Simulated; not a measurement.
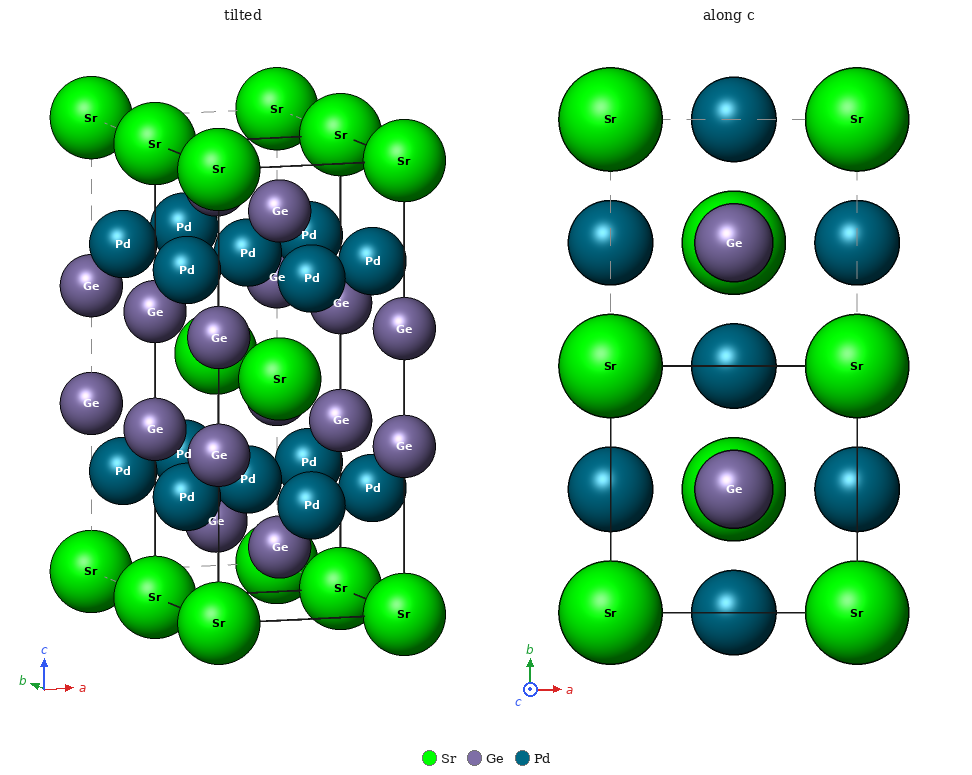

We look at a spheres-only model of the crystal slightly off an axis and along the c axis. The picture spans 1×2×1 cells, one conventional unit cell being drawn with solid lines. Cell: a = 4.402 Å, b = 4.402 Å, c = 10.282 Å, α = 90.00°, β = 90.00°, γ = 90.00°.

What structure is drawn here?

Its composition is SrGe₂Pd₂. Space group: I4/mmm (No. 139). Lattice: body-centred tetragonal. The prototype is ThCr₂Si₂ type. The cell has 10 atoms, namely 2 Sr, 4 Ge, 4 Pd. The Sr atoms are each bonded to ten Ge and eight Pd (about 3.4 to 3.8 Å to Ge, 3.4 Å to Pd). The coordination shell of Ge holds five Sr, four Pd and one Ge (about 3.4 to 3.8 Å to Sr, 2.5 Å to Pd, 2.7 Å to Ge).

Origin of the cell: a structure listed in the Materials Project. Earlier steps of the study may have refined or changed the cell and positions. The program was used for an electronic-structure calculation on it.

The PBEsol single point behind this (5 atoms in its input) took 7.5 s (wall time) on one thread of Arm Neoverse V2, with a peak memory of 0.45 GiB. The host was shared with other jobs. The program was a development build.
